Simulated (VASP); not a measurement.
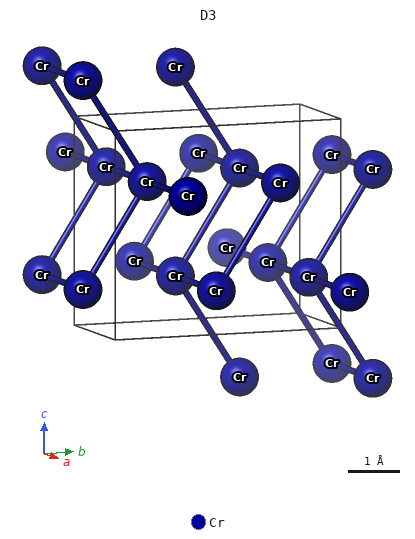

Crystalline Cr (set up in Cmcm), relaxed (cell and atoms) with several dispersion corrections. The picture shows the result with D3. The picture is a ball-and-stick view of the conventional cell (2 times the calculation's cell), seen slightly off an axis. Lengths and directions refer to the drawn axes.

Computed with VASP 6.6.1: PBEsol, VASP PAW PBE potentials, recommended. Set-up: plane-wave cutoff 600 eV; k-point mesh 10 × 10 × 5; occupations fermi-dirac; smearing width 0.05 eV; collinear spin.

```
dispersion correction  volume (Å³/atom)  a (Å)  b (Å)  c (Å)
                 none                 ?      ?      ?      ?
                   D3            11.122  2.244  4.769  4.158
                rVV10            11.351  2.258  4.816  4.174
                   D4            11.251  2.252  4.801  4.163
               D3(BJ)            11.103  2.244  4.779  4.142
```

### Fill in the missing row.

With none the volume is the largest of the series, above rVV10 (11.351). The calculation gives 11.387 Å³/atom (a = 2.261 Å, b = 4.816 Å, c = 4.184 Å). In order of volume: D3(BJ) < D3 < D4 < rVV10 < none; the spread is 2.6 %.

Timing: 5 timed runs behind this (inputs of 2 atoms) needed 4.4 to 11 min of wall time each (median 5.8 min), on one MPI rank of Intel Xeon Platinum 8375C (Ice Lake). Of these: PBEsol cell relaxation, 4.4 min; PBEsol+D3(BJ) cell relaxation, 5.9 min. The times give a sense of scale, and aren't a controlled comparison. The hosts were shared, so the times are rough.
